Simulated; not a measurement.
# Ta2O5: band-structure calculation (part 2 of 2)

Continued. System: Ta2O5 (Cm, 21 atoms in the cell). Method: DFT r2SCAN, scalar-relativistic, plane waves, PAW, no spin polarisation; cutoff 500 eV, 4×4×4 k-mesh, Gaussian smearing of 0.02 eV. The structure derives from a Materials Project entry.

Geometry of the input (Å; fractional positions):
```
6.3230  -3.4944  0.0041
6.3230  3.4944  0.0041
-3.7749  0.0000  6.0708
Ta 0.7783  0.2502  0.9846
Ta 0.7882  0.7882  0.0251
Ta 0.2502  0.7783  0.9846
Ta 0.7399  0.7399  0.4714
Ta 0.3086  0.3086  0.5727
Ta 0.2444  0.2444  0.9794
O  0.9620  0.9620  0.0794
O  0.8320  0.8320  0.3209
O  0.6317  0.0938  0.6499
O  0.8714  0.4553  0.9647
O  0.5649  0.1638  0.0307
O  0.7143  0.7143  0.7060
O  0.8181  0.4284  0.2880
O  0.4724  0.4724  0.8640
O  0.2791  0.2791  0.2857
O  0.4553  0.8714  0.9647
O  0.1638  0.5649  0.0307
O  0.4284  0.8181  0.2880
O  0.0938  0.6317  0.6499
O  0.1936  0.1936  0.6588
O  0.0597  0.0597  0.8801
```

Output, continued
```
  k-point 1: bands = ["-61.9338", "-61.9204", "-61.9144", "-61.8051", "-61.6392", "-61.5237", "-28.0859", "-27.8932", "-27.8778", "-27.8731", "-27.8301", "-27.7912", "-27.7488", "-27.7252", "-27.6931", "-27.6738", "-27.6407", "-27.6248", "-27.5619", "-27.4577", "-27.4508", "-27.4236", "-27.4130", "-27.3646", "-12.2337", "-11.1436", "-10.8919", "-10.7301", "-10.5412", "-10.4536", "-10.2690", "-10.1518", "-10.1431", "-10.0117", "-9.8790", "-9.7077", "-9.6954", "-9.4088", "-9.1384", "1.5231", "1.5371", "1.9502", "1.9590", "2.0722", "2.2167", "2.6051", "2.6709", "2.7006", "2.7831", "2.9897", "3.0229", "3.2396", "3.4911", "3.6044", "3.9054", "4.0445", "4.1551", "4.2250", "4.4068", "4.5187", "4.8382", "4.9133", "5.0794", "5.1853", "5.1894", "5.2889", "5.5187", "5.6097", "5.6220", "5.7254", "5.8599", "5.9244", "6.0307", "6.1278", "6.3018", "6.3792", "6.5791", "6.6821", "6.8234", "6.8589", "7.1171", "7.1444", "7.2525", "7.3734", "11.2360", "11.4616", "11.8077", "11.9189", "12.1065", "12.2349", "12.5870", "12.6664", "12.7508", "12.8940", "13.0870", "13.2686", "13.5065", "13.9488", "14.0093", "14.1777", "14.2730", "14.5350", "14.7359", "15.0569", "15.2171", "15.6118", "16.1837", "16.4926", "16.5181", "16.7973", "16.9624", "17.4790", "17.8453", "18.2015", "18.4453", "18.8068", "19.0194", "19.0955", "19.5920", "19.7779", "20.3084", "20.9318", "21.1091", "21.2257", "21.3688", "21.4847", "22.3897", "22.6320", "23.0182", "23.3504", "23.4753", "23.6591", "24.1661", "24.4227", "24.4435", "24.9428"]
  k-point 2: bands = ["-61.9338", "-61.9204", "-61.9144", "-61.8051", "-61.6392", "-61.5237", "-28.0827", "-27.8873", "-27.8637", "-27.8631", "-27.8167", "-27.7908", "-27.7422", "-27.7303", "-27.7267", "-27.6830", "-27.6401", "-27.6247", "-27.5260", "-27.4704", "-27.4521", "-27.4237", "-27.4133", "-27.3967", "-12.1949", "-11.1543", "-10.8082", "-10.6434", "-10.3803", "-10.3000", "-10.2621", "-10.1542", "-10.0438", "-10.0324", "-10.0249", "-9.7336", "-9.7187", "-9.6624", "-9.4094", "1.6011", "1.6397", "1.9815", "2.0140", "2.1004", "2.2357", "2.6927", "2.7121", "3.0024", "3.0189", "3.2759", "3.4023", "3.5475", "3.6151", "3.6493", "3.6941", "3.9503", "3.9505", "4.0017", "4.1471", "4.1544", "4.2189", "4.9231", "4.9629", "5.0206", "5.2308", "5.2680", "5.4458", "5.5315", "5.5973", "5.7125", "5.7754", "5.7776", "5.9135", "5.9727", "6.2126", "6.3490", "6.6698", "6.7001", "7.0110", "7.1228", "7.1739", "7.2496", "7.3156", "7.3878", "11.1415", "11.6688", "11.7529", "11.9527", "12.2249", "12.2302", "12.7128", "12.7815", "12.9099", "13.0320", "13.2237", "13.3160", "13.3820", "13.5556", "13.7578", "14.2027", "14.2228", "14.6253", "14.8517", "15.0374", "15.6190", "15.9631", "16.2942", "16.3175", "16.5862", "16.8986", "16.9449", "17.3979", "17.6413", "17.8494", "18.1143", "18.6802", "18.8734", "19.0160", "19.4938", "19.8143", "20.2828", "20.9639", "21.1197", "21.4631", "21.8527", "22.2735", "22.4337", "22.5753", "22.7127", "23.1736", "23.4776", "23.5994", "23.6195", "24.2280", "24.4027", "24.7052"]
  k-point 23: bands = ["-61.9334", "-61.9207", "-61.9144", "-61.8051", "-61.6392", "-61.5237", "-28.0778", "-27.8965", "-27.8783", "-27.8322", "-27.7853", "-27.7457", "-27.7413", "-27.7339", "-27.7223", "-27.6781", "-27.6774", "-27.6599", "-27.5289", "-27.4876", "-27.4534", "-27.4230", "-27.4197", "-27.3969", "-12.0443", "-11.0984", "-11.0342", "-10.7973", "-10.6325", "-10.2258", "-10.0786", "-10.0775", "-10.0369", "-9.8717", "-9.8112", "-9.7390", "-9.7039", "-9.6769", "-9.6458", "1.1269", "1.2827", "1.6647", "1.8165", "2.0578", "2.1744", "2.5372", "2.6274", "2.9769", "2.9844", "3.3018", "3.3619", "3.5241", "3.6411", "3.8014", "4.0308", "4.1508", "4.2527", "4.2660", "4.5766", "4.5784", "4.6108", "4.8541", "5.0501", "5.0652", "5.2225", "5.3498", "5.3988", "5.6287", "5.7000", "5.7604", "5.8323", "5.8613", "6.0539", "6.1874", "6.2277", "6.2507", "6.3198", "6.5608", "6.7021", "7.0252", "7.1965", "7.2176", "7.3201", "7.3751", "11.4823", "11.5903", "11.6362", "11.6540", "12.0779", "12.3906", "12.5254", "12.8346", "12.8901", "12.9302", "13.0380", "13.2467", "13.3299", "13.4675", "13.5290", "13.8679", "14.1653", "14.8430", "14.9561", "15.0127", "15.4634", "15.5635", "15.8928", "16.1686", "16.7343", "16.8045", "17.2872", "17.5494", "17.7078", "18.1650", "18.5952", "18.6967", "18.8450", "19.1684", "19.8157", "19.8778", "20.4345", "20.6948", "20.9542", "21.6503", "21.9279", "22.0834", "22.1929", "22.5013", "22.6179", "23.0244", "23.7381", "24.0217", "24.1246", "24.2627", "24.4483", "24.5780"]
--- Löwdin populations: 21 sites ---
  site symbol       q [e]
     0     Ta     11.1623
     1     Ta     11.1404
     2     Ta     11.1623
     3     Ta     11.1579
     4     Ta     11.1425
     5     Ta     11.1405
     6      O      6.6644
     7      O      6.6575
     8      O      6.7346
     9      O      6.7028
    10      O      6.7183
    11      O      6.6659
    12      O      6.6627
    13      O      6.6696
    14      O      6.6947
    15      O      6.7028
    16      O      6.7183
    17      O      6.6627
    18      O      6.7346
    19      O      6.6476
    20      O      6.6508
  spilling = 0.004803 (of n_electrons = 168.000000)
```

File populations.tsv
```
# site	symbol	l	j	q
# orbitals = lowdin
# n_electrons = 168.000000
# spilling = 0.004803
0	Ta	0_5S	-	1.968945
0	Ta	0_6S	-	0.455174
0	Ta	1_5P	-	5.981016
0	Ta	2_5D	-	2.757123
1	Ta	0_5S	-	1.971290
1	Ta	0_6S	-	0.449700
1	Ta	1_5P	-	5.981437
1	Ta	2_5D	-	2.737962
2	Ta	0_5S	-	1.968945
2	Ta	0_6S	-	0.455174
2	Ta	1_5P	-	5.981016
2	Ta	2_5D	-	2.757123
3	Ta	0_5S	-	1.971008
3	Ta	0_6S	-	0.445501
3	Ta	1_5P	-	5.978487
3	Ta	2_5D	-	2.762951
4	Ta	0_5S	-	1.972442
4	Ta	0_6S	-	0.411905
4	Ta	1_5P	-	5.972009
4	Ta	2_5D	-	2.786166
5	Ta	0_5S	-	1.971727
5	Ta	0_6S	-	0.454179
5	Ta	1_5P	-	5.981430
5	Ta	2_5D	-	2.733136
6	O	0_2S	-	1.715455
6	O	1_2P	-	4.948947
7	O	0_2S	-	1.747346
7	O	1_2P	-	4.910126
8	O	0_2S	-	1.736360
8	O	1_2P	-	4.998205
9	O	0_2S	-	1.732703
9	O	1_2P	-	4.970070
10	O	0_2S	-	1.743914
10	O	1_2P	-	4.974392
11	O	0_2S	-	1.738919
11	O	1_2P	-	4.926960
12	O	0_2S	-	1.735330
12	O	1_2P	-	4.927414
13	O	0_2S	-	1.697979
13	O	1_2P	-	4.971661
14	O	0_2S	-	1.732923
14	O	1_2P	-	4.961773
15	O	0_2S	-	1.732703
15	O	1_2P	-	4.970070
16	O	0_2S	-	1.743914
16	O	1_2P	-	4.974392
17	O	0_2S	-	1.735330
17	O	1_2P	-	4.927414
18	O	0_2S	-	1.736360
18	O	1_2P	-	4.998205
19	O	0_2S	-	1.755463
19	O	1_2P	-	4.892141
20	O	0_2S	-	1.725435
20	O	1_2P	-	4.925332
```

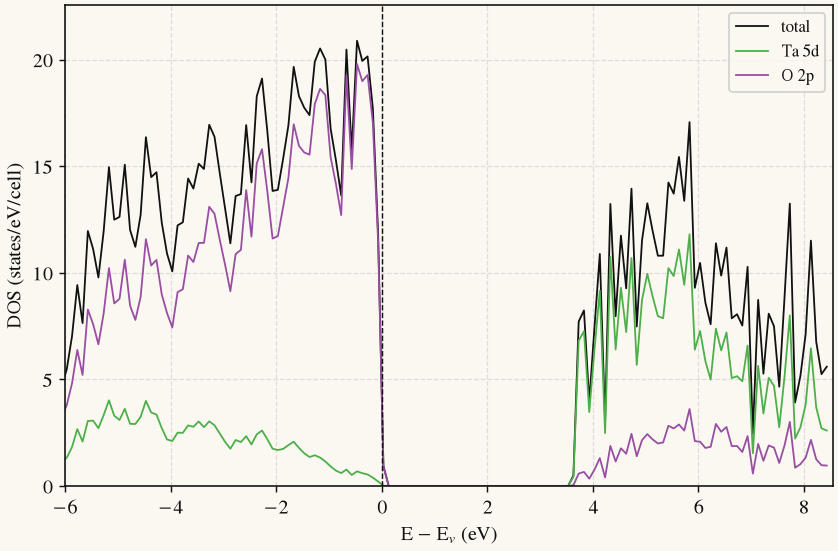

Figure 1. Density of states (projected on Löwdin-orthogonalised atomic shells), with energies from the valence-band top. There is a gap of 3.66 eV on the k-point mesh.

Summary

- outcome: converged
- space group (tolerance 0.01 Å): Cm (8)
- electrons treated: 168
- free energy: −68219.3799 eV
- Fermi energy: 9.266 eV
- gap on the k-point mesh: 3.66 eV
- gap on the band path: 3.67 eV
- pressure: 0.00 GPa
- largest force (length of the vector): 0.004 eV/Å
- wall time: 9.1 min (CPU time 35 min)
- peak memory: 3.5 GiB

Notes

Spin–orbit coupling is left out, which matters for Ta.

Hardware used: 4 threads of Intel Xeon at 2.5 GHz (Skylake/Cascade Lake). The host was shared with other jobs. The program was a development build.
